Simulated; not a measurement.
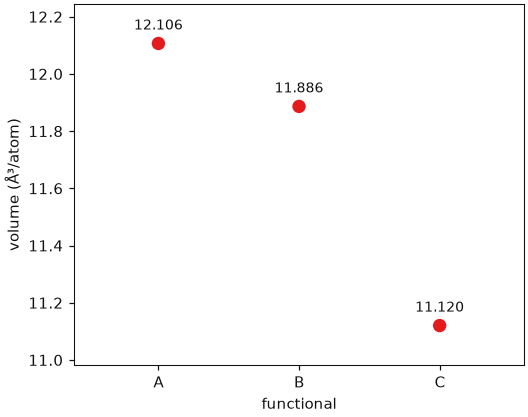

The figure shows the volume by functional for BiF₃, space group Fm-3m (No. 225). The labels are replaced by letters. In alphabetical order the cases are: LDA; PBE; PBE+D3(BJ).

The cell holds 4 atoms.

Computed with an electronic-structure code: volume and cell lengths of one structure relaxed by several density functionals; plane waves with PAW datasets, Γ-centred k mesh. All runs: no spin polarisation.

occupations Gaussian; smearing width 0.02 eV.

The space group named is that of the starting cell.

Question: Which letter stands for which functional?

Answer: A: PBE (12.1 Å³/atom); B: PBE+D3(BJ) (11.9 Å³/atom); C: LDA (11.1 Å³/atom).

Cost: 3 of the runs behind this (inputs of 4 atoms) took 11 to 32 s of wall time each, on one thread of Arm Neoverse V2 or Intel Xeon at 2.5 GHz (Skylake/Cascade Lake). The hosts were shared, and the program was a development build.
